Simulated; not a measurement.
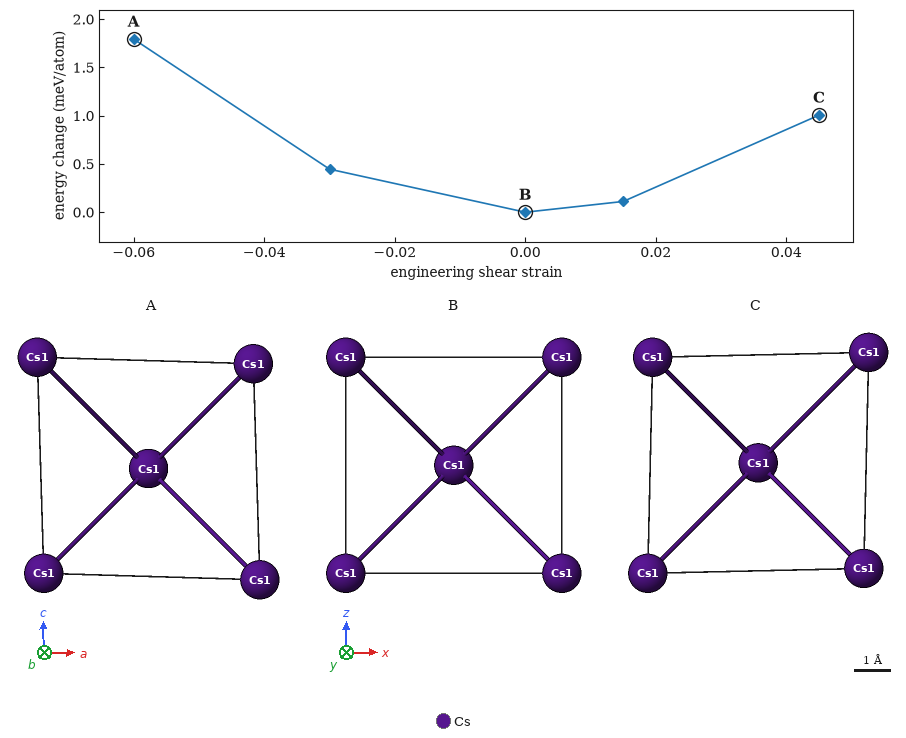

A scan of solid Cs (Im-3m): the cell is strained in shear in the xz plane, with the atoms kept at their fractional coordinates. x, y and z are the Cartesian axes of the input. The lettered frames are marked on the plot. The picture is a ball-and-stick view of the conventional cell (2 times the calculation's cell), seen along the b axis. Lengths and directions refer to the drawn axes.

These are results of DFT r2SCAN, scalar-relativistic, plane waves, PAW, not measurements. Set-up: plane-wave cutoff 500 eV; k-point mesh 12 × 12 × 12; occupations gaussian; smearing width 0.15 eV; no spin polarisation. Energies (free energies at the smearing named) are counted from the cell as listed in its source, which wasn't relaxed.

> Read off the main features of the energy profile.

Of the computed points the lowest is at the strain 0.00, 0.00 meV/atom. The end points stand at 1.79 meV/atom (−0.06) and 1.01 meV/atom (0.045). The distortion takes the space group from Im-3m to Fmmm. At the strain −0.06 the cell of the drawing goes a 6.045 → 6.048 Å, c 6.045 → 6.048 Å, β 90.0° → 93.4°.

Cost: 5 of the runs behind this (r2SCAN single point) needed 3.6 to 13 s of wall time each (median 12 s), on one thread (processor not recorded). The program was a development build.
